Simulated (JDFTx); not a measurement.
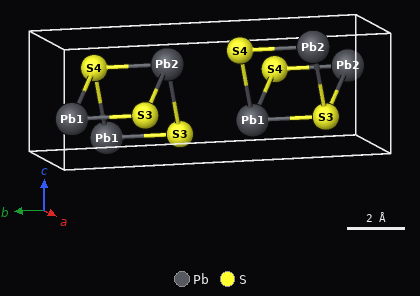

**Figure 1.** The structure (ball-and-stick view of the cell 2 times as large as that of the calculation, set on its symmetry axes, seen at an oblique angle; atoms are numbered from 1 in the order of the input). Near neighbours in the crystal (not all of them lie inside the picture): Pb has 5 S at 2.69 to 2.99 Å; S has 5 Pb at 2.69 to 2.99 Å.

## Band-structure run of PbS

PbS (Cmcm, 4 atoms in the cell), computed with Kohn-Sham DFT of a periodic cell, PBEsol, PseudoDojo-SR-PBEsol-0.4.1-standard, no spin polarisation (JDFTx 1.7.0 (patched build)).

The structure derives from a Materials Project entry.

**The program's output**
```
*************** JDFTx 1.7.0 (patched build) ***************

Input parsed successfully to the following command list (including defaults):
[... the input with its defaults ...]

---------- Initializing the Grid ----------
R =
[      3.93054      3.93054            0  ]
[     -11.3219      11.3219            0  ]
[            0            0      8.08674  ]
unit cell volume = 719.74
G =
[   0.799277  -0.277479          0  ]
[   0.799277   0.277479         -0  ]
[         -0          0   0.776973  ]
Minimum fftbox size, Smin = [  84  84  56  ]
Chosen fftbox size, S = [  84  84  56  ]

---------- Initializing tighter grid for wavefunction operations ----------
R =
[      3.93054      3.93054            0  ]
[     -11.3219      11.3219            0  ]
[            0            0      8.08674  ]
unit cell volume = 719.74
G =
[   0.799277  -0.277479          0  ]
[   0.799277   0.277479         -0  ]
[         -0          0   0.776973  ]
Minimum fftbox size, Smin = [  60  60  40  ]
Chosen fftbox size, S = [  60  60  40  ]

---------- Exchange Correlation functional ----------
Initalized PBEsol GGA exchange.
Initalized PBEsol GGA correlation.

---------- Setting up pseudopotentials ----------
Width of ionic core gaussian charges (only for fluid interactions / plotting) set to 0

Reading pseudopotential file 'pseudo/Pb.upf':
  'Pb' pseudopotential, 'PBESOL' functional
  Generated using ONCVPSP code by D. R. Hamann
  14 valence electrons, 3 orbitals, 6 projectors, 1001 radial grid points, with lMax = 2
    5D    l: 2   occupation: 10.0   eigenvalue: -0.777665
    6S    l: 0   occupation:  2.0   eigenvalue: -0.444510
    6P    l: 1   occupation:  2.0   eigenvalue: -0.129233
  Core radius for overlap checks: 2.30 bohrs.

Reading pseudopotential file 'pseudo/S.upf':
  'S' pseudopotential, 'PBESOL' functional
  Generated using ONCVPSP code by D. R. Hamann
  6 valence electrons, 2 orbitals, 6 projectors, 1001 radial grid points, with lMax = 2
    3S    l: 0   occupation:  2.0   eigenvalue: -0.631879
    3P    l: 1   occupation:  4.0   eigenvalue: -0.256451
  Core radius for overlap checks: 1.58 bohrs.

Initialized 2 species with 4 total atoms.

Folded 50 k-points by 1x1x1 to 50 k-points.

---------- Setting up k-points, bands, fillings ----------
No reducable k-points.
Computing the number of bands and number of electrons
Calculating initial fillings.
nElectrons:  40.000000   nBands: 27   nStates: 50

----- Setting up reduced wavefunction bases (one per k-point) -----
average nbasis = 5093.560 , ideal nbasis = 5093.388

---------- Setting up ewald sum ----------
Optimum gaussian width for ewald sums = 2.837649 bohr.
Real space sum over 1331 unit cells with max indices [  5  5  5  ]
Reciprocal space sum over 3757 terms with max indices [  8  8  6  ]

---------- Allocating electronic variables ----------
Reading n from file 'run.n' ... done
Initializing wave functions:  linear combination of atomic orbitals
Note: number of bands (27) exceeds available atomic orbitals (26)

----------- Band structure minimization -------------
Minimization will be done independently for each quantum number.

---- Minimization of quantum number:     0  [ +0.0000000 +0.0000000 +0.0000000 ]  0.040000000 ----
BandDavidson: Iter:   0  Eband: +0.068469987440819
BandDavidson: Iter:   1  Eband: +0.054444505583020  dEband: -1.402548e-02
BandDavidson: Iter:   2  Eband: +0.046852452456151  dEband: -7.592053e-03
BandDavidson: Iter:   3  Eband: +0.045844843142055  dEband: -1.007609e-03
[... 766 lines of inner loops ...]
BandDavidson: Iter:  10  Eband: +0.034292514419658  dEband: -1.850825e-06
BandDavidson: Iter:  11  Eband: +0.034291623392234  dEband: -8.910274e-07
BandDavidson: Converged (dEband<1.000000e-06)
	FillingsUpdate:  mu: +0.299605714  nElectrons: 40.000000

Dumping 'bands.eigStats' ...
	eMin: -0.320273 at state 20 ( [ +0.000000 +0.000000 +0.000000 ] spin 0 )
	HOMO: +0.281626 at state 39 ( [ +0.500000 +0.500000 +0.357143 ] spin 0 )
	mu  : +0.299606
	LUMO: +0.319501 at state 24 ( [ -0.445033 -0.445033 +0.000000 ] spin 0 )
	eMax: +0.632299 at state 16 ( [ +0.000000 +0.000000 +0.500000 ] spin 0 )
	HOMO-LUMO gap: +0.037875
	Optical gap  : +0.041532 at state 39 ( [ +0.500000 +0.500000 +0.357143 ] spin 0 )
Done!
```

This output came from the following input.

**Input**
```
lattice \
    2.0799526950     2.0799526950     0.0000000000 \
   -5.9912968650     5.9912968650     0.0000000000 \
    0.0000000000     0.0000000000     4.2793209400
latt-scale 1.889726124626 1.889726124626 1.889726124626
coords-type Lattice
ion Pb     0.1305633500     0.8694366500     0.2500000000 1
ion Pb     0.8694366500     0.1305633500     0.7500000000 1
ion S      0.3547970900     0.6452029100     0.2500000000 1
ion S      0.6452029100     0.3547970900     0.7500000000 1

ion-species pseudo/Pb.upf
ion-species pseudo/S.upf
elec-cutoff 28 224
elec-ex-corr gga-PBEsol
elec-smearing Fermi 0.0018374661
elec-n-bands 27
electronic-minimize nIterations 30 energyDiffThreshold 1e-06
davidson-band-ratio 1.3
forces-output-coords Cartesian
include path.kpoints
symmetries none
fix-electron-density run.$VAR

dump-name bands.$VAR
dump End Ecomponents EigStats BandEigs Kpoints Forces
```

**File path.kpoints**
```
kpoint +0.0000000000 +0.0000000000 +0.0000000000 0.020000000000
kpoint +0.0560260848 +0.0560260848 +0.0000000000 0.020000000000
kpoint +0.1120521697 +0.1120521697 +0.0000000000 0.020000000000
kpoint +0.1680782545 +0.1680782545 +0.0000000000 0.020000000000
kpoint +0.2241043394 +0.2241043394 +0.0000000000 0.020000000000
kpoint +0.2801304242 +0.2801304242 +0.0000000000 0.020000000000
kpoint +0.0000000000 +0.5000000000 +0.0000000000 0.020000000000
kpoint +0.0000000000 +0.5000000000 +0.1250000000 0.020000000000
kpoint +0.0000000000 +0.5000000000 +0.2500000000 0.020000000000
kpoint +0.0000000000 +0.5000000000 +0.3750000000 0.020000000000
kpoint +0.0000000000 +0.5000000000 +0.5000000000 0.020000000000
kpoint +0.2801304242 +0.2801304242 +0.5000000000 0.020000000000
kpoint +0.2241043394 +0.2241043394 +0.5000000000 0.020000000000
kpoint +0.1680782545 +0.1680782545 +0.5000000000 0.020000000000
kpoint +0.1120521697 +0.1120521697 +0.5000000000 0.020000000000
kpoint +0.0560260848 +0.0560260848 +0.5000000000 0.020000000000
kpoint +0.0000000000 +0.0000000000 +0.5000000000 0.020000000000
kpoint +0.0000000000 +0.0000000000 +0.3750000000 0.020000000000
kpoint +0.0000000000 +0.0000000000 +0.2500000000 0.020000000000
kpoint +0.0000000000 +0.0000000000 +0.1250000000 0.020000000000
kpoint +0.0000000000 +0.0000000000 +0.0000000000 0.020000000000
kpoint -0.1666666667 +0.1666666667 +0.0000000000 0.020000000000
kpoint -0.3333333333 +0.3333333333 +0.0000000000 0.020000000000
kpoint -0.5000000000 +0.5000000000 +0.0000000000 0.020000000000
kpoint -0.4450326060 +0.5549673940 +0.0000000000 0.020000000000
kpoint -0.3900652121 +0.6099347879 +0.0000000000 0.020000000000
kpoint -0.3350978181 +0.6649021819 +0.0000000000 0.020000000000
kpoint -0.2801304242 +0.7198695758 +0.0000000000 0.020000000000
kpoint -0.2801304242 +0.7198695758 +0.1000000000 0.020000000000
kpoint -0.2801304242 +0.7198695758 +0.2000000000 0.020000000000
kpoint -0.2801304242 +0.7198695758 +0.3000000000 0.020000000000
kpoint -0.2801304242 +0.7198695758 +0.4000000000 0.020000000000
kpoint -0.2801304242 +0.7198695758 +0.5000000000 0.020000000000
kpoint -0.3241043394 +0.6758956606 +0.5000000000 0.020000000000
kpoint -0.3680782545 +0.6319217455 +0.5000000000 0.020000000000
kpoint -0.4120521697 +0.5879478303 +0.5000000000 0.020000000000
kpoint -0.4560260848 +0.5439739152 +0.5000000000 0.020000000000
kpoint -0.5000000000 +0.5000000000 +0.5000000000 0.020000000000
kpoint -0.5000000000 +0.5000000000 +0.4285714286 0.020000000000
kpoint -0.5000000000 +0.5000000000 +0.3571428571 0.020000000000
kpoint -0.5000000000 +0.5000000000 +0.2857142857 0.020000000000
kpoint -0.5000000000 +0.5000000000 +0.2142857143 0.020000000000
kpoint -0.5000000000 +0.5000000000 +0.1428571429 0.020000000000
kpoint -0.5000000000 +0.5000000000 +0.0714285714 0.020000000000
kpoint -0.5000000000 +0.5000000000 +0.0000000000 0.020000000000
kpoint +0.0000000000 +0.0000000000 +0.5000000000 0.020000000000
kpoint -0.1250000000 +0.1250000000 +0.5000000000 0.020000000000
kpoint -0.2500000000 +0.2500000000 +0.5000000000 0.020000000000
kpoint -0.3750000000 +0.3750000000 +0.5000000000 0.020000000000
kpoint -0.5000000000 +0.5000000000 +0.5000000000 0.020000000000
```

Command:
```bash
jdftx -c 1 -i bands.in -o bands.out
```

**Summary**

| quantity | value |
| --- | --- |
| outcome | converged |
| space group (tolerance 0.01 Å) | Cmcm (63) |
| electrons treated | 40 |
| gap on the band path | 1.03 eV |
| hardware | 1 thread of Arm Neoverse V2, 24 GiB of memory available, shared host |
| wall time | 90 s |
| peak memory | 0.2 GiB |

**Remarks**

Spin–orbit coupling is left out, which matters for Pb.
